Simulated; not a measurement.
# C₁₁H: geometry relaxation (part 1 of 4)

The run: geometry relaxation of C₁₁H (slab, 12 atoms in the cell). Method and program: DFT PBEsol, scalar-relativistic, plane waves, PAW.

The structure derives from an entry of the Crystallography Open Database. The run did not end well. The input holds or restrains some coordinates. Forces given for the steps count only the free coordinates. It belongs to a series of runs on one base structure; here: CH put at a bridge C-C site.

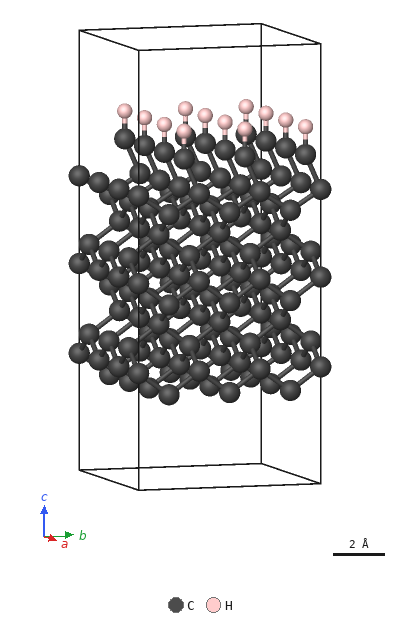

The starting structure (ball-and-stick view of the 3 × 3 repeat of the cell, with the vacuum cut short, seen slightly off an axis). An atom can appear more than once, as a periodic image. Near neighbours in the periodic cell (some may lie outside the picture): C has 2 C at 1.54 Å; C has 4 C at 1.48 to 1.56 Å; C has 3 C at 1.48 to 1.53 Å; C has 1 C at 1.53 Å and 1 H at 1.10 Å; H has 1 C at 1.10 Å.

### What the run reported

```csv
quantity,value
outcome,stopped at the time limit
hardware,"1 thread of Intel Xeon @ 2.50GHz (Skylake/Cascade Lake), 192 GiB of memory available, shared host"
wall time,20 min
peak memory,0.65 GiB
```

### What went wrong

The run was cut off by its time limit, so the output is incomplete. Notes on the run: some starting moments were not kept.

### Input file
```yaml
crystal:
  lattice:
    - [2.5129226041, 0.0, 0.0]
    - [0.0, 2.5129226041, 0.0]
    - [0.0, 0.0, 28.0960707628]
  atoms:
    - { symbol: C, position: [0.0, 0.5, 0.3025334066] }
    - { symbol: C, position: [0.0, 0.0, 0.3341553481] }
    - { symbol: C, position: [0.5, 0.0, 0.3657772896] }
    - { symbol: C, position: [0.5, 0.5, 0.3973992312] }
    - { symbol: C, position: [0.0, 0.5, 0.4290211728] }
    - { symbol: C, position: [0.0, 0.0, 0.4605893679] }
    - { symbol: C, position: [0.5, 0.0, 0.4923580804] }
    - { symbol: C, position: [0.5, 0.5, 0.5235621663] }
    - { symbol: C, position: [0.0, 0.5, 0.5564206527] }
    - { symbol: C, position: [0.0, 0.0, 0.5842982129] }
    - { symbol: C, position: [0.0, 0.75, 0.6341272445], spin: 1.0 }
    - { symbol: H, position: [0.0, 0.75, 0.6732786266] }
basis:
  ecutwfc: 420
kpoints:
  mp_grid: { grid: [11, 11, 1] }
hamiltonian:
  xc: pbesol
scf:
  occupations: { method: gaussian, width: 0.05 }
output:
  forces: true
  eigenvalues: true
  populations: true
magnetization:
  spin_polarized: true
relax:
  adjacent_minimum: "off"
  f_tol: 0.03
  max_steps: 70
  constraints: [{ sites: [0, 1, 2, 3, 4] }]
efield:
  axis: 3
  dipole_correction: true
  ramp_width: 0.04
```

Launched with:
```bash
dft run input.yaml --threads 1 --pin off --max-ram 2560MiB --backend cpu --events-out ev --progress --plain --runs-dir out
```

### Log
```
Engine: dft, x86_64-unknown-linux-gnu
Pseudopotentials: kind: paw
Pseudopotential: C, paw, valence charge 4, recommended cutoff 420 eV (normal), C.paw
Pseudopotential: H, paw, valence charge 1, recommended cutoff 420 eV (normal), H.paw
Functional definition: PBEsol
  exchange = pbesol_x
  correlation = pbesol_c
Crystal: 12 atoms, lattice volume = 177.421 Å³
Basis set: ecut = 420 eV, 3445 PW (Γ), exchange–correlation on 36×36×384 points (8 copies of the dense FFT grid, shifted against one another)
Bands: 35, of which v1, the nominal top of the filled ones, is band 23 counted from 1 (22 counted from 0)
Symmetry: 2 space group operations
k-points: 36 of 121 (time reversal used)
Non-local potential: C, projectors of the file, l = 0: 2, l = 1: 2, l = 2: 1
Non-local potential: H, projectors of the file, l = 0: 2, l = 1: 1
PAW form: soft (Blöchl's): semilocal exchange-correlation on the pseudo side does not see the compensation charge
PAW frozen core: C, regenerated for the run's functional, and the local potential with it (the file was generated under x = pbe(κ = 0.804, μ = 0.2195149727645171), c = pbe(β = 0.06672455060314922))
PAW one-centre angular grid: C, 110 points (default); XC on 64 Gauss nodes
PAW one-centre angular grid: H, 110 points (default); XC on 64 Gauss nodes
Initial density: superposition of atomic densities (neutral atoms: chi_scale 0, normalization atom)
Starting moments: Σ|m| = 1 μB on 1 of 12 sites
Initial wavefunctions: pseudopotential atomic-orbital guess
Functional: x = pbesol(κ = 0.804, μ = 0.12345679012345678), c = pbesol(β = 0.046)
SCF iter   1: F=—  HF=-2723.318771 eV  |F-HF|=—  |Δ(HF+E_count)|=         —  Δρ=4.30e-2 (↑4.24e-2 ↓4.30e-2)  dr2=2.58e1  dr2_m=1.34e-1  M=0.309 μB ∫|m|=0.412 μB  β_m=0.30  ethr=3.10e-3  p=0.000 e·Å  D=4.95e-7 V/Å  ΔV_dip=-0.00 eV  dr2_dipole=1.11e1  V_vac-E_F(+/−)=7.83/7.83 eV  ⟨swp⟩=8.1  Hψ=14595  notcnv=0  defer=119
efield: sawtooth ramp at fractional position 0.9679 (placed from the atoms, in the widest stretch of the axis that holds none; the zero of the levels goes with the place), width 0.0400; the density the first Hamiltonian is built on has a dipole p = 0.000 e·Å; the dipole correction subtracts the counter field D = 4.95e-7 V/Å, which shifts the + side's vacuum level by -0.00 eV against the − side's; the planar-averaged density in the ramp window peaks in size at 1.4e-6 e/Å³
preconditioner: auto → LDOS  [metal: Δε(μ)=0.028 eV  Ē_g=15.713 eV  σ=0.050 eV  W_gap=0.30  n_scr=18 (ndim 8)  ℏωp=18.7 eV  f_vac=0.532  D(μ)=1.46/eV (n_scr^D=10)]
spin=Collinear: LDOS preconditioning applied to the charge; magnetization (m = ρ↑ − ρ↓) channel mixes plain (no charge-response kernel on spin).
SCF iter   2: F=—  HF=-2721.300908 eV  |F-HF|=—  |Δ(HF+E_count)|=    2.02e0  Δρ=2.74e-2 (↑2.61e-2 ↓2.74e-2)  dr2=4.22e0  dr2_m=7.87e-2  M=0.334 μB ∫|m|=0.367 μB  β_m=0.30  ethr=3.10e-3  p=0.073 e·Å  D=7.45e-2 V/Å  ΔV_dip=-2.09 eV  dr2_dipole=1.76e-1  V_vac-E_F(+/−)=5.99/8.08 eV  ⟨swp⟩=2.9  Hψ=5030  notcnv=0  defer=489  κ⁻¹=1.0e0(r=1)
SCF iter   3: F=—  HF=-2720.590470 eV  |F-HF|=—  |Δ(HF+E_count)|=   7.10e-1  Δρ=1.70e-2 (↑1.62e-2 ↓1.70e-2)  dr2=1.71e0  dr2_m=5.14e-2  M=0.276 μB ∫|m|=0.312 μB  β_m=0.30  ethr=3.10e-3  p=0.112 e·Å  D=1.14e-1 V/Å  ΔV_dip=-3.20 eV  dr2_dipole=3.63e-2  V_vac-E_F(+/−)=4.72/7.92 eV  ⟨swp⟩=3.8  Hψ=4929  notcnv=0  defer=505  κ⁻¹=2.0e-2(r=2)
SCF iter   4: F=—  HF=-2720.249514 eV  |F-HF|=—  |Δ(HF+E_count)|=   3.41e-1  Δρ=5.85e-3 (↑5.85e-3 ↓5.19e-3)  dr2=2.06e-1  dr2_m=3.43e-2  M=0.228 μB ∫|m|=0.268 μB  β_m=0.30  ethr=3.10e-3  p=0.175 e·Å  D=1.79e-1 V/Å  ΔV_dip=-5.02 eV  dr2_dipole=2.65e-2  V_vac-E_F(+/−)=2.62/7.65 eV  ⟨swp⟩=5.4  Hψ=5367  notcnv=0  defer=506  κ⁻¹=4.0e-4(r=3)
SCF iter   5: F=—  HF=-2720.256907 eV  |F-HF|=—  |Δ(HF+E_count)|=   7.39e-3  Δρ=4.19e-3 (↑4.19e-3 ↓3.63e-3)  dr2=5.28e-2  dr2_m=2.30e-2  M=0.196 μB ∫|m|=0.226 μB  β_m=0.30  ethr=4.58e-4  p=0.180 e·Å  D=1.83e-1 V/Å  ΔV_dip=-5.15 eV  dr2_dipole=2.39e-2  V_vac-E_F(+/−)=2.42/7.57 eV  ⟨swp⟩=4.7  Hψ=4710  notcnv=0  defer=509  κ⁻¹=5.9e-5(r=4)
SCF iter   6: F=—  HF=-2720.265847 eV  |F-HF|=—  |Δ(HF+E_count)|=   8.94e-3  Δρ=3.12e-3 (↑3.12e-3 ↓2.77e-3)  dr2=3.01e-2  dr2_m=1.33e-2  M=0.192 μB ∫|m|=0.216 μB  β_m=0.30  ethr=1.17e-4  p=0.181 e·Å  D=1.85e-1 V/Å  ΔV_dip=-5.19 eV  dr2_dipole=1.49e-2  V_vac-E_F(+/−)=2.40/7.59 eV  ⟨swp⟩=2.1  Hψ=2794  notcnv=0  defer=504  κ⁻¹=5.3e-5(r=5)
SCF iter   7: F=—  HF=-2720.271218 eV  |F-HF|=—  |Δ(HF+E_count)|=   5.37e-3  Δρ=2.26e-3 (↑2.26e-3 ↓2.12e-3)  dr2=6.17e-3  dr2_m=7.64e-3  M=0.196 μB ∫|m|=0.214 μB  β_m=0.30  ethr=6.69e-5  p=0.183 e·Å  D=1.87e-1 V/Å  ΔV_dip=-5.25 eV  dr2_dipole=3.20e-3  V_vac-E_F(+/−)=2.36/7.61 eV  ⟨swp⟩=2.7  Hψ=2599  notcnv=0  defer=503  κ⁻¹=2.2e-6(r=6)
SCF iter   8: F=—  HF=-2720.274694 eV  |F-HF|=—  |Δ(HF+E_count)|=   3.48e-3  Δρ=1.75e-3 (↑1.75e-3 ↓1.70e-3)  dr2=1.30e-3  dr2_m=4.80e-3  M=0.193 μB ∫|m|=0.206 μB  β_m=0.97  ethr=1.37e-5  p=0.184 e·Å  D=1.88e-1 V/Å  ΔV_dip=-5.27 eV  dr2_dipole=6.07e-4  V_vac-E_F(+/−)=2.36/7.63 eV  ⟨swp⟩=2.4  Hψ=3016  notcnv=0  defer=503
Mixer restart at iter 8: flushing history
spin-set hold released at iteration 8 (site moments contracting): the magnetisation degrees of freedom join the quasi-Newton model from the next iteration; the mixer history was flushed
SCF iter   9: F=—  HF=-2720.279707 eV  |F-HF|=—  |Δ(HF+E_count)|=   5.01e-3  Δρ=6.90e-4 (↑5.81e-4 ↓6.90e-4)  dr2=3.22e-4  dr2_m=6.34e-4  M=0.177 μB ∫|m|=0.183 μB  β_m=0.38  ethr=2.88e-6  p=0.184 e·Å  D=1.87e-1 V/Å  ΔV_dip=-5.27 eV  dr2_dipole=1.30e-4  V_vac-E_F(+/−)=2.37/7.63 eV  ⟨swp⟩=2.3  Hψ=3753  notcnv=0  defer=509
density mixer auto → msr1: a metal under ldos (density of states about μ 0.69 of a free-electron gas's, 18 screened modes)
SCF iter  10: F=—  HF=-2720.280140 eV  |F-HF|=—  |Δ(HF+E_count)|=   4.33e-4  Δρ=5.54e-4 (↑4.46e-4 ↓5.54e-4)  dr2=4.76e-4  dr2_m=3.97e-4  M=0.175 μB ∫|m|=0.180 μB  β_m=0.69  ethr=7.16e-7  p=0.184 e·Å  D=1.87e-1 V/Å  ΔV_dip=-5.26 eV  dr2_dipole=2.50e-4  V_vac-E_F(+/−)=2.37/7.63 eV  ⟨swp⟩=2.4  Hψ=3336  notcnv=0  defer=510
SCF iter  11: F=—  HF=-2720.280635 eV  |F-HF|=—  |Δ(HF+E_count)|=   4.95e-4  Δρ=2.61e-4 (↑2.08e-4 ↓2.61e-4)  dr2=1.44e-4  dr2_m=8.81e-5  M=0.172 μB ∫|m|=0.176 μB  β_m=0.85  ethr=7.16e-7  p=0.183 e·Å  D=1.86e-1 V/Å  ΔV_dip=-5.24 eV  dr2_dipole=7.80e-5  V_vac-E_F(+/−)=2.40/7.63 eV  ⟨swp⟩=2.4  Hψ=3718  notcnv=0  defer=510
SCF iter  12: F=—  HF=-2720.280743 eV  |F-HF|=—  |Δ(HF+E_count)|=   1.08e-4  Δρ=3.44e-5 (↑2.54e-5 ↓3.44e-5)  dr2=5.99e-5  dr2_m=4.85e-7  M=0.170 μB ∫|m|=0.173 μB  β_m=0.81  ethr=3.21e-7  p=0.183 e·Å  D=1.86e-1 V/Å  ΔV_dip=-5.23 eV  dr2_dipole=3.20e-5  V_vac-E_F(+/−)=2.40/7.63 eV  ⟨swp⟩=2.5  Hψ=3717  notcnv=0  defer=514
SCF iter  13: F=—  HF=-2720.280743 eV  |F-HF|=—  |Δ(HF+E_count)|=   2.30e-7  Δρ=8.71e-6 (↑6.66e-6 ↓8.71e-6)  dr2=4.43e-7  dr2_m=4.98e-8  M=0.170 μB ∫|m|=0.173 μB  β_m=0.75  ethr=5.00e-8  p=0.182 e·Å  D=1.86e-1 V/Å  ΔV_dip=-5.23 eV  dr2_dipole=4.96e-9  V_vac-E_F(+/−)=2.41/7.63 eV  ⟨swp⟩=23.8  Hψ=22760  notcnv=0
SCF iter  14: F=—  HF=-2720.280743 eV  |F-HF|=—  |Δ(HF+E_count)|=   2.01e-7  Δρ=4.64e-6 (↑4.12e-6 ↓4.64e-6)  dr2=2.66e-7  dr2_m=2.27e-8  M=0.170 μB ∫|m|=0.173 μB  β_m=0.78  ethr=9.83e-10  p=0.182 e·Å  D=1.86e-1 V/Å  ΔV_dip=-5.23 eV  dr2_dipole=1.03e-7  V_vac-E_F(+/−)=2.41/7.63 eV  ⟨swp⟩=8.1  Hψ=8949  notcnv=0
SCF iter  15: F=—  HF=-2720.280743 eV  |F-HF|=—  |Δ(HF+E_count)|=   7.70e-8  Δρ=2.91e-6 (↑2.49e-6 ↓2.91e-6)  dr2=6.29e-9  dr2_m=1.11e-8  M=0.170 μB ∫|m|=0.173 μB  β_m=0.89  ethr=5.90e-10  p=0.182 e·Å  D=1.86e-1 V/Å  ΔV_dip=-5.23 eV  dr2_dipole=7.44e-10  V_vac-E_F(+/−)=2.40/7.63 eV  ⟨swp⟩=6.9  Hψ=7564  notcnv=0
SCF iter  16: F=-2720.280743 eV  HF=-2720.280743 eV  |F-HF|=2.54e-8  |Δ(HF+E_count)|=   4.90e-8  Δρ=2.17e-6 (↑2.17e-6 ↓1.95e-6)  dr2=2.28e-8  dr2_m=6.16e-9  M=0.171 μB ∫|m|=0.173 μB  ethr=1.40e-11  p=0.182 e·Å  D=1.86e-1 V/Å  ΔV_dip=-5.23 eV  dr2_dipole=1.00e-8  V_vac-E_F(+/−)=2.41/7.63 eV  ⟨swp⟩=6.4  Hψ=7616  notcnv=0
SCF 1 converged in 16 iterations: F = -2720.280743 eV  dr2 = 2.28e-8
  greatest PAW one-centre occupation: 0.670 electrons in one spin orbital (limit 2), on the C atom at site 10 (counted from 0), in its partial waves of l = 0
relax step   1: F+E_penalty+E_count = -2720.28074309 eV  Δ(F+E_penalty+E_count) = +0.000e0 eV  max|allowed force component| = 3.850e0 eV/Å  Δτ_max = 0.0000 Å  (16 SCF iters, dr2 threshold 2.25e-5 eV, accepted)
Initial density: handed on by an earlier stage of this run
Starting moments: Σ|m| = 1 μB on 1 of 12 sites; this step starts from the density that it was given
Initial wavefunctions: those handed on with the density
iter 1 solved again at ethr=3.87e-4 eV; its pass at ethr=3.10e-3 eV (dr2=1.74e-1 eV) is discarded
```
